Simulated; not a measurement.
## Geometry relaxation, with input and output: GaP (part 5 of 5)

GaP (30 atoms in the cell); DFT PBE, scalar-relativistic, plane waves, PAW; cutoff 420 eV, 1×1×6 k-mesh, Gaussian smearing of 0.05 eV, collinear spins. The structure derives from an entry of the Crystallography Open Database. The run did not end well. It belongs to a series of runs on one base structure; here: wire along [0 0 1], 30 atoms a period.

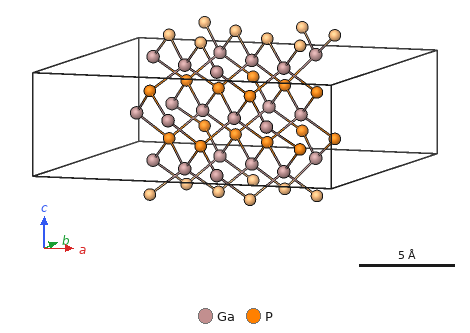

**Figure 1.** The geometry at step 2 of the log (ball-and-stick view of the cell of the calculation, with the vacuum cut short, seen slightly off an axis; neighbours outside the cell are drawn fainter).

Trajectory as extended XYZ (Å, eV, eV/Å), 3 frames, from step=1 to step=3:
```
30
Lattice="18.6000 0.0000 0.0000 0.0000 18.9000 0.0000 0.0000 0.0000 5.5051" Properties=species:S:1:pos:R:3:forces:R:3 step=1 energy=-68071.26771 pressure_GPa=-0.29
Ga    4.4831   10.1381    0.0000   -0.0422   0.0079  -0.0975
Ga    9.9881    4.6331    0.0000    0.0721  -0.0575  -0.0086
Ga    9.9881   10.1381    0.0000    0.0400   0.0459   0.2682
P     5.8593    6.0093    4.1288   -0.7124  -0.7286   0.2741
P     5.8593   11.5144    4.1288   -0.2318  -0.1075  -0.0221
P    11.3644    6.0093    4.1288   -0.1029  -0.3535  -0.0635
P    11.3644   11.5144    4.1288    0.1909   0.1946  -0.4218
Ga    4.4831    7.3856    2.7525    0.4308   0.0754   0.5352
Ga    4.4831   12.8907    2.7525    0.9205   0.3190  -0.7920
Ga    9.9881    7.3856    2.7525    0.0631   0.2921  -0.0934
Ga    9.9881   12.8907    2.7525   -0.0481   0.0346   0.0555
P     5.8593    8.7619    1.3763   -0.0292  -0.1432  -0.2439
P     5.8593   14.2669    1.3763   -0.2404  -0.1013   0.6070
P    11.3644    8.7619    1.3763   -0.3647  -0.1615  -0.1120
P    11.3644   14.2669    1.3763    0.1874   0.3020  -0.5783
Ga    7.2356    4.6331    2.7525    0.0538   0.4512   0.5345
Ga    7.2356   10.1381    2.7525    0.2992   0.1023  -0.0597
Ga   12.7407    4.6331    2.7525    0.2319   0.9946  -0.8429
Ga   12.7407   10.1381    2.7525    0.0163  -0.0474   0.0752
P     8.6119    6.0093    1.3763   -0.1581  -0.0013  -0.2748
P     8.6119   11.5144    1.3763   -0.1500  -0.3667  -0.1183
P    14.1169    6.0093    1.3763   -0.0556  -0.2621   0.6093
P    14.1169   11.5144    1.3763    0.3022   0.1704  -0.5921
Ga    7.2356    7.3856    0.0000    0.0228   0.0156  -0.5152
Ga    7.2356   12.8907    0.0000    0.0991   0.2602   0.1661
Ga   12.7407    7.3856    0.0000    0.2864   0.1685   0.1625
Ga   12.7407   12.8907    0.0000   -1.1014  -1.0933   1.4663
P     8.6119    8.7619    4.1288    0.0359   0.0386   0.0291
P     8.6119   14.2669    4.1288   -0.0770   0.0256   0.0015
P    14.1169    8.7619    4.1288    0.0614  -0.0744   0.0518
30
Lattice="18.6000 0.0000 0.0000 0.0000 18.9000 0.0000 0.0000 0.0000 5.4969" Properties=species:S:1:pos:R:3:forces:R:3 step=2 energy=-68072.24130 pressure_GPa=-0.30
Ga    4.4784   10.1330   -0.0103   -0.1614  -0.0536  -0.0836
Ga    9.9909    4.6259    0.0006    0.0768  -0.1953   0.0450
Ga    9.9945   10.1444    0.0044    0.0604   0.0524   0.0788
P     5.7860    5.9362    4.1835   -0.6166  -0.6174   0.1260
P     5.8598   11.5101    4.1218   -0.2240  -0.0198  -0.0224
P    11.3591    6.0046    4.1211   -0.0691  -0.2949  -0.0657
P    11.3568   11.5075    4.0833    0.0841   0.0933  -0.1756
Ga    4.5244    7.3999    2.8065    0.5069   0.1957   0.4844
Ga    4.5564   12.8950    2.6903    0.9488   0.1385  -0.6106
Ga    9.9840    7.3936    2.7403    0.0378   0.1963  -0.0942
Ga    9.9781   12.9023    2.7338   -0.0451   0.1587   0.0278
P     5.8641    8.7497    1.3553   -0.0500  -0.1809  -0.1057
P     5.8809   14.2976    1.4021   -0.1757   0.0166   0.4743
P    11.3505    8.7529    1.3651   -0.2041  -0.1130  -0.0778
P    11.3374   14.3129    1.3504   -0.0516   0.1228  -0.5088
Ga    7.2480    4.6764    2.8052    0.1745   0.5187   0.4661
Ga    7.2452   10.1360    2.7416    0.2050   0.0321  -0.0727
Ga   12.7371    4.7117    2.6806    0.0387   1.0035  -0.6693
Ga   12.7520   10.1271    2.7362    0.1579  -0.0537   0.0390
P     8.5983    6.0153    1.3532   -0.2111  -0.0166  -0.1466
P     8.6036   11.5006    1.3643   -0.1005  -0.1996  -0.0832
P    14.1515    6.0307    1.3995    0.0521  -0.2024   0.4659
P    14.1620   11.4849    1.3492    0.1179  -0.0695  -0.5270
Ga    7.2233    7.3743   -0.0474    0.0258   0.0175  -0.3876
Ga    7.2345   12.9090    0.0118    0.0788   0.2002   0.0799
Ga   12.7600    7.3868    0.0107    0.2142   0.1369   0.0683
Ga   12.6315   12.7818    0.1219   -0.7891  -0.7911   1.1558
P     8.6192    8.7692    4.1218   -0.0669  -0.0616  -0.0050
P     8.6039   14.2743    4.1196   -0.0633   0.0240   0.0376
P    14.1285    8.7564    4.1241    0.0489  -0.0376   0.0869
30
Lattice="18.6000 0.0000 0.0000 0.0000 18.9000 0.0000 0.0000 0.0000 5.4828" Properties=species:S:1:pos:R:3:forces:R:3 step=3 energy=-68073.32659 pressure_GPa=-0.32
Ga    4.4466   10.1155   -0.0214   -0.2984  -0.0075   0.0384
Ga    9.9985    4.5876    0.0164    0.0729  -0.3161   0.1416
Ga    9.9993   10.1480    0.0012    0.0238   0.0251  -0.0757
P     5.7034    5.8541    4.2188   -0.4269  -0.4106  -0.0230
P     5.8497   11.4985    4.1190   -0.2576  -0.0916  -0.1048
P    11.3404    5.9893    4.1168   -0.0999  -0.1742  -0.1171
P    11.3539   11.5052    4.0465    0.0132   0.0063  -0.0239
Ga    4.5925    7.4427    2.8765    0.5556   0.2395   0.4579
Ga    4.6778   12.8879    2.6115    0.8572  -0.3022  -0.2605
Ga    9.9823    7.4037    2.7204    0.0020   0.0692  -0.0682
Ga    9.9677   12.9255    2.7220   -0.0665   0.1806  -0.0083
P     5.8660    8.7351    1.3325   -0.0080  -0.2148  -0.0613
P     5.8976   14.3356    1.4333    0.0070   0.3572   0.1007
P    11.3403    8.7463    1.3522   -0.0328  -0.0381  -0.0390
P    11.2868   14.3422    1.2892   -0.3071  -0.0372  -0.4348
Ga    7.2870    4.7471    2.8702    0.2278   0.5573   0.4233
Ga    7.2563   10.1345    2.7246    0.0781   0.0028  -0.1015
Ga   12.7127    4.8396    2.5888   -0.2619   0.8727  -0.3077
Ga   12.7756   10.1156    2.7261    0.1969  -0.0671  -0.0083
P     8.5821    6.0198    1.3256   -0.2200  -0.0276  -0.0634
P     8.5980   11.4902    1.3509   -0.0483  -0.0337  -0.0367
P    14.1913    6.0439    1.4266    0.2828  -0.0279   0.1019
P    14.1906   11.4306    1.2848   -0.0382  -0.3270  -0.4456
Ga    7.2084    7.3608   -0.0993   -0.0635  -0.0429  -0.1403
Ga    7.2323   12.9315    0.0239    0.0964   0.1357   0.0372
Ga   12.7825    7.3883    0.0199    0.1356   0.0422   0.0370
Ga   12.5250   12.6749    0.2514   -0.4573  -0.4575   0.6822
P     8.6149    8.7644    4.1056   -0.0555  -0.0641  -0.0371
P     8.5958   14.2865    4.1173    0.0539   0.0631   0.1709
P    14.1448    8.7552    4.1296    0.0386   0.0884   0.1660
```

Outcome:

```csv
quantity,value
outcome,stopped at the time limit
hardware,"4 threads of Intel Xeon @ 2.70GHz, 189 GiB of memory available, shared host"
wall time,41 min (CPU time 2.5 h)
peak memory,8.5 GiB
```

The run was cut off by its time limit, so the output is incomplete. Warnings of the run: starting moments were lost or changed.
